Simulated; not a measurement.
```xyz
15
Lattice="5.4163 0.0000 0.0000 -2.7082 4.6907 0.0000 0.0000 0.0000 24.4488" Properties=species:S:1:pos:R:3 pbc="T T T"
Rh    1.3541    0.7818    7.9999
Rh    0.0000    3.1271    7.9999
Rh    4.0622    0.7818    7.9999
Rh    2.7081    3.1271    7.9999
Rh    2.7178    1.5674   10.1680
Rh    1.3529    3.9091   10.1382
Rh   -0.0117    1.5702   10.1690
Rh   -1.3564    3.8984   10.1685
Rh    4.0569    2.3439   12.4484
Rh    2.7014    4.6867   12.2919
Rh    1.3536    2.3512   12.2877
Rh    0.0022    4.6865   12.2902
S    -1.2848    2.3061   14.7409
H     3.1160    1.4631   15.1069
H     3.4017    3.3960   15.1346
```

Computed without spin polarisation.

Level of theory: DFT PBE, scalar-relativistic, plane waves, PAW.

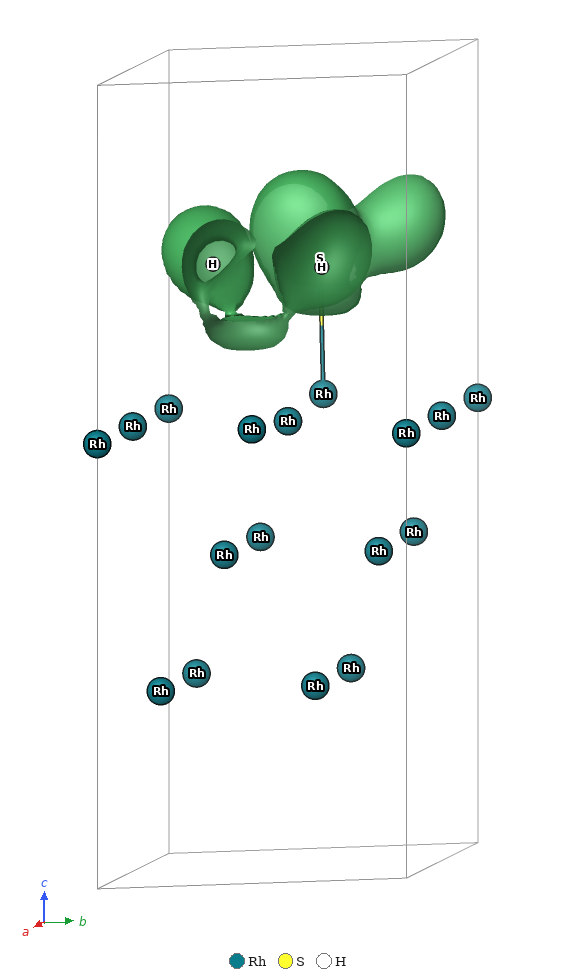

H2Rh12S (slab). Isosurface of the ELF at 0.75 (green), seen slightly off an axis. Core shells and regions of very low density are left out. Sticks mark near contacts.

### Describe the localisation domains.

The ELF exceeds this value in one joined region spread over several atoms (H, S), in which their bonds and any lone pairs are merged, counted in one cell of 15 atoms. Counts are for one cell; the picture repeats the cell along the surface. Profiles from the grid: S–H (1.37 Å): the ELF climbs to about 1 towards the hydrogen, as it does in any bond to H: a covalent bond by its length. Rh–S (2.29 Å): the ELF peaks at about 0.90 in the valence shell of S, 0.8 Å from its nucleus, and is about 0.35 at the midpoint.

### Metal or insulator at this level of theory?

It has no gap at the Fermi level in this calculation.

Cost: the PBE relaxation behind this (15 atoms in its input) took 13 min (wall time) on 4 threads of Arm Neoverse V2, with a peak memory of 2 GiB. Launch command: `dft run input.yaml --threads 4 --pin off --max-ram 12288MiB --backend cpu --events-out ev --progress --plain --runs-dir out`. The host was shared with other jobs. The program was a development build.
